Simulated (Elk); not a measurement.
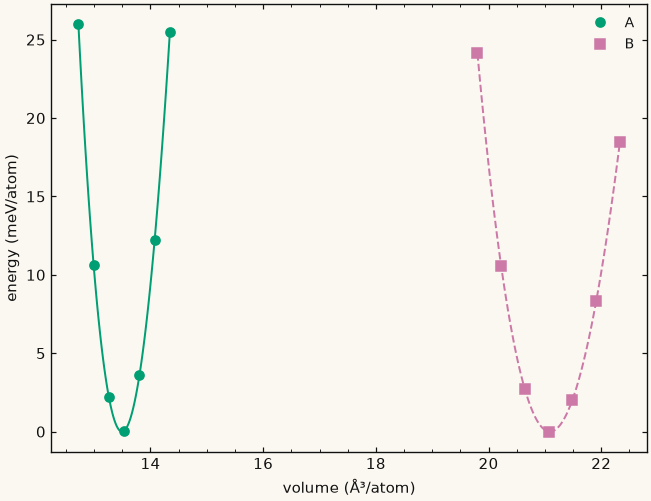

The figure compares two calculations of the energy against volume, each curve from its own zero. The first is for LuN, space group Fm-3m (No. 225).

The cell holds 2 atoms.

Computed with Elk 11.2.3 (patched build): all-electron LAPW DFT, no spin polarisation; energies at scaled volumes of the given cell, shape and fractions fixed, counted from the fit's minimum, third-order Birch-Murnaghan fit. Level: PBE.

- k mesh: 10×10×10
- occupations: Fermi–Dirac
- smearing width: 0.05 eV
- potentials: APW+lo converged
- program settings: rgkmax 10

In the second, N is replaced by P on all its sites, which gives LuP in the same structure. The second calculation uses k mesh 8×8×8.

Q: Which of A and B is the second calculation, and what did the change do?

A: B. The equilibrium volume rises from 13.49 to 21.09 Å³/atom (+56 %) and the bulk modulus falls from 170 to 89 GPa (−48 %).

V0 and the bulk modulus come from third-order Birch–Murnaghan fits.

Time and hardware: of two timed runs behind this (PBE single point; inputs of 2 atoms), the shorter took 2.9 min of wall time and the longer 3.1 min, on 4 threads of Arm Neoverse V1 or Intel Xeon Platinum 8488C (Sapphire Rapids). Launch command: `OMP_NUM_THREADS=4 elk`. The hosts were shared, so the times are rough.
